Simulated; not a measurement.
Cu

The calculation's input:

```
crystal:
  lattice:
    - [1.2344979457, -4.0287047744, 0.0]
    - [1.2344979457, 4.0287047744, 0.0]
    - [0.0, 0.0, 2.5080715687]
  atoms:
    - { symbol: Cu, position: [0.86613335, 0.13386665, 0.75] }
    - { symbol: Cu, position: [0.13386665, 0.86613335, 0.25] }
hamiltonian:
  xc: hse06
  pseudopotentials: { kind: paw }
kpoints:
  mp_grid: { grid: [6, 6, 6] }
scf:
  occupations: { method: fermi_dirac, width: 0.05 }
output:
  forces: true
  stress: true
  eigenvalues: true
  write_density: true
  write_potential: true
  elf: true
  volumetric_format: npy
```

Below, planes, directions and counts refer to the conventional cell (a = 2.47 Å, b = 8.06 Å, c = 2.51 Å, α = 90.00°, β = 90.00°, γ = 90.00°).

Space group Cmcm; a cell that goes back to a database of computed crystals (as listed there, or changed since), not necessarily the ambient phase.

All numbers below come from Kohn-Sham DFT of a periodic cell, HSE06, built-in PAW.

Q: What can the converged valence pseudo-density and electron localisation function tell about the bonding?

A: Cu–Cu (2.47 Å): ρ at the midpoint is about 0.28 e/Å³; the ELF is about 0.20 at the midpoint; no localised pair shows between them.

Q: Does the calculation give a band gap?

A: It is gapless in this calculation (a metal or semimetal).

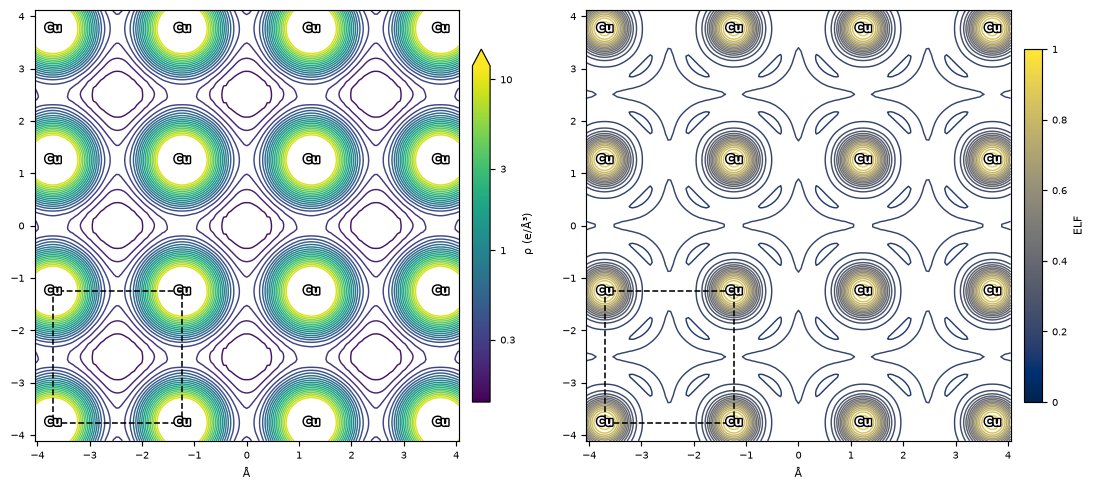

Computed valence pseudo-density and electron localisation function on the (010) plane of the conventional cell, in this order. 

The density is the valence pseudo-density of a PAW calculation; it isn't the true density close to the nuclei.

A run of the HSE06 single point behind this (2 atoms in its input) needed 22 s on one NVIDIA H100 GPU, with 2 threads of AMD EPYC 7R13 (Zen 3). The host was shared with other jobs. The program was a development build.
